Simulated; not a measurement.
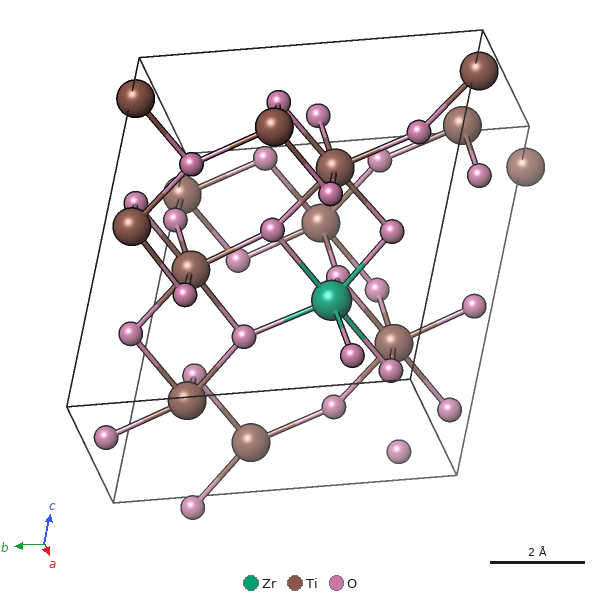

Crystal structure, ball-and-stick style, seen from a general direction. The outline marks the supercell. The host is TiO2, in a cell of 30 sites, and the cell is neutral.

Question: Spot the defect.

Answer: Zirconium on a titanium site (a substitutional impurity). It is bonded to six O at about 2.0 to 2.1 Å. Some metal-metal contacts may not be counted.

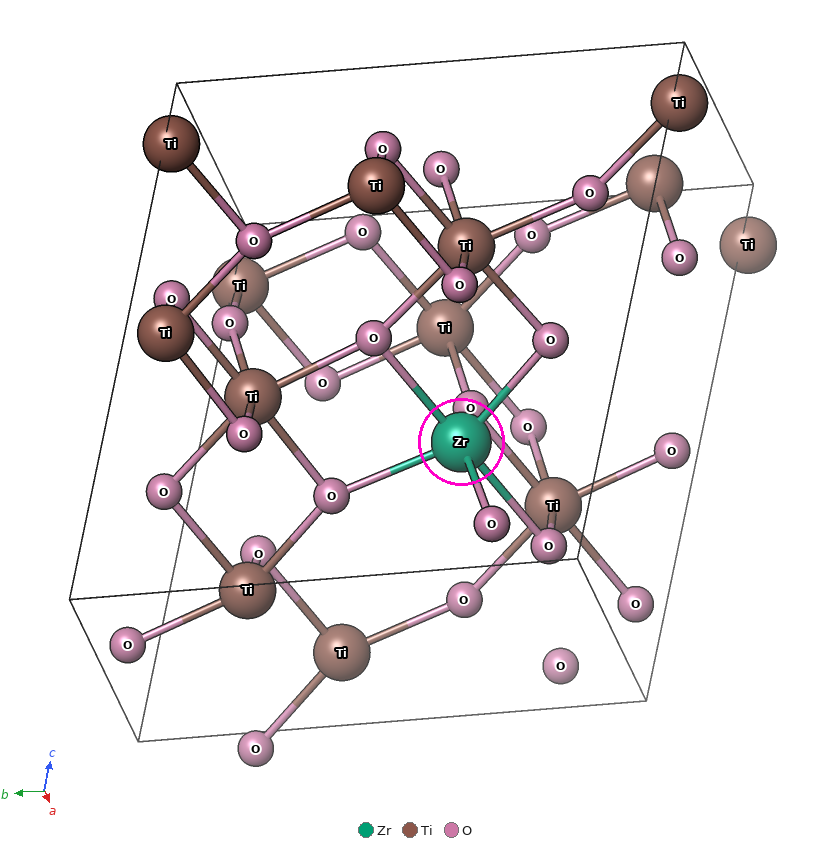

The same cell with a ring at the defect's site.

The atoms were relaxed in the host's cell with DFT PBE, scalar-relativistic, plane waves, PAW.

Run time: the PBE relaxation behind this (30 atoms in its input) took 27 s on 8 threads of Arm Neoverse V2, with a peak memory of 1.1 GiB. The machine was shared, and the program was a development build.
